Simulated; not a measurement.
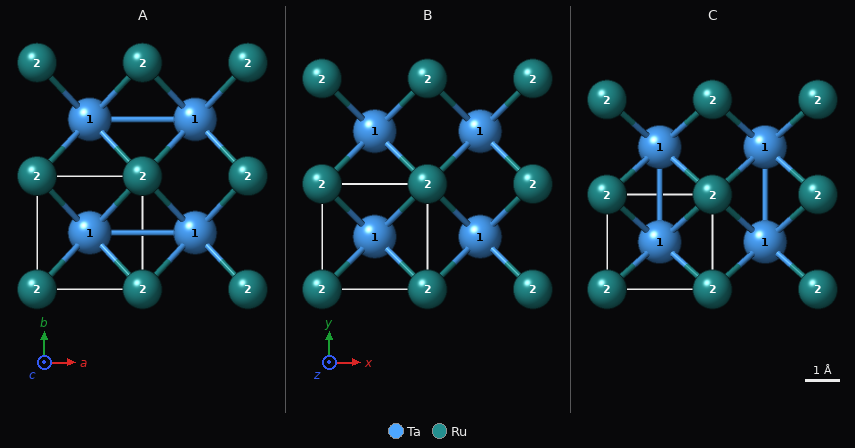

Energy scan for solid TaRu (Pm-3m), in which the cell is strained along y alone, with the atoms kept at their fractional coordinates. x, y and z are the Cartesian axes of the input. Style: ball-and-stick. Shown: the cell of the calculation, repeated 2 × 2 × 2 with one cell outlined, along the c axis.

All numbers below come from DFT r2SCAN, scalar-relativistic, plane waves, PAW. Set-up: plane-wave cutoff 500 eV; k-point mesh 20 × 20 × 20; occupations gaussian; smearing width 0.15 eV; no spin polarisation. Energies (free energies at the smearing named) are counted from the relaxed crystal.

### Rank the frames from lowest to highest energy.

Lowest first: B (the strain 0.00, 0.0 meV/atom), A (the strain 0.075, 37.4 meV/atom), C (the strain −0.10, 174.3 meV/atom). Over the whole scan: the lowest computed point lies at the strain 0.00 (0.0 meV/atom). At the ends of the scan the energy is 174.3 meV/atom (−0.10) and 37.4 meV/atom (0.075). The distortion takes the space group from Pm-3m to P4/mmm. At the strain −0.10 the cell of the drawing goes b 3.155 → 2.839 Å.

Cost: 5 of the runs behind this (r2SCAN single point; inputs of 2 atoms) took 9.4 s to 2 min of wall time each (median 1.8 min), on 1 to 2 threads of Arm Neoverse V2 or Intel Xeon at 2.5 GHz (Skylake/Cascade Lake). The hosts were shared with other jobs. The program was a development build.
